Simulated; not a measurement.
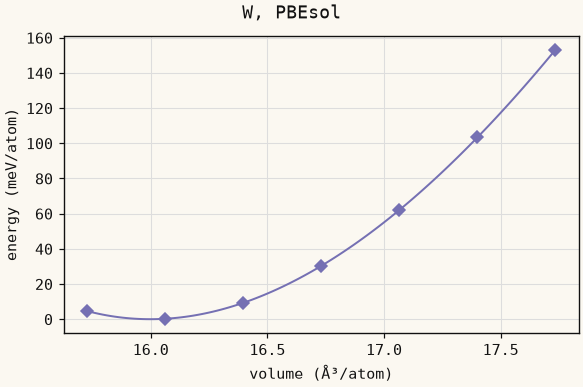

The plot gives the computed energy against volume for W, space group Fm-3m (No. 225).

The given structure:
```
CELL_PARAMETERS angstrom
0.00000 2.03000 2.03000
2.03000 0.00000 2.03000
2.03000 2.03000 0.00000
ATOMIC_POSITIONS crystal
W 0.00000 0.00000 0.00000
```

Method: plane-wave DFT, no spin polarisation; energies at scaled volumes of the given cell, shape and fractions fixed, counted from the fit's minimum, third-order Birch-Murnaghan fit. Level: PBEsol.

k mesh 11×11×11; occupations Fermi–Dirac; smearing width 0.05 eV; potentials built-in PAW; wave cutoff 420 eV; density cutoff 1680 eV.

From this curve and the settings, what does the calculation give for the pressure at the same points?

The pressure falls from 5.53 GPa at volume 15.73 Å³/atom to −25.73 GPa at 17.73 Å³/atom, and changes sign near 16.00 Å³/atom.

| volume (Å³/atom) | pressure (GPa) |
| --- | --- |
| 15.73 | 5.53 |
| 16.06 | −1.23 |
| 16.40 | −7.30 |
| 16.73 | −12.73 |
| 17.07 | −17.58 |
| 17.40 | −21.89 |
| 17.73 | −25.73 |

The PBEsol equation of state behind this needed 3.8 s of wall time on 2 threads of AMD EPYC 7R43 (Zen 3). The host was shared, so the time is rough. The program was a development build.
